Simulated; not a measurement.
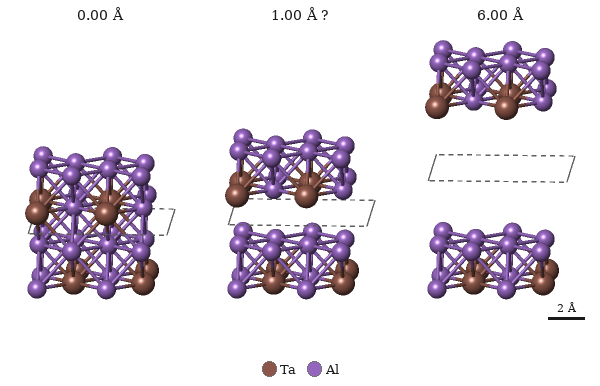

Crystalline TaAl3 (I4/mmm): the crystal is pulled apart rigidly along the normal of the (0 0 1) plane of the conventional cell, at a cut between a plane of Al below and one of Al/Ta above, 2.14 Å apart. One cut stands in each cell, which starts 17.1 Å high; nothing is relaxed, and the dashed outline marks the cut. Style: ball-and-stick. Shown: the layers on both sides of the cut, from the side, nearly along the cut plane.

These are results of DFT PBE, scalar-relativistic, plane waves, PAW, not measurements. Settings: plane-wave cutoff 420 eV; k-point mesh 12 × 12 × 3; occupations gaussian; smearing width 0.15 eV; no spin polarisation. Energies (free energies at the smearing named) are counted from the relaxed crystal.

```csv
opening (Å),ΔE per area (J/m²)
0.00,0.000
0.50,0.856
1.00,?
2.00,3.739
3.00,4.111
6.00,4.177
```

Q: Fill in the missing row.

A: A straight line between the two neighbours gives 1.817 J/m². A cubic through the four nearest rows (0.00, 0.50, 2.00, 3.00) gives, with Lagrange weights, (−0.3333)(0.000) + (1.0667)(0.856) + (0.3333)(3.739) + (−0.0667)(4.111) = 1.885 J/m². The calculation gives 2.191 J/m², so the cubic is 0.306 J/m² too low and the straight line 0.374 J/m² too low, as the curve bends downwards here.

The whole profile:

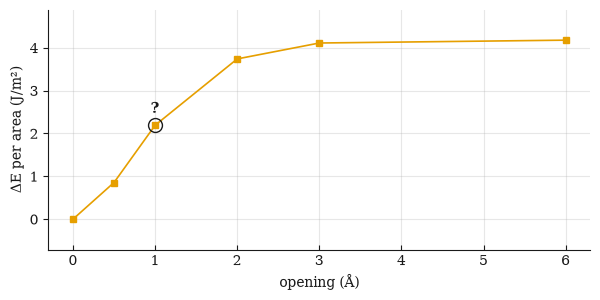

Cost: 6 of the runs behind this (PBE single point; inputs of 16 atoms) took 35 to 72 s of wall time each (median 43 s), on 2 threads of Arm Neoverse V1. Launch command: `dft run input.yaml --threads 2 --pin off --max-ram 5120MiB --backend cpu --events-out ev --progress --plain --runs-dir out`. The hosts were shared, so the times are rough. The program was a development build.
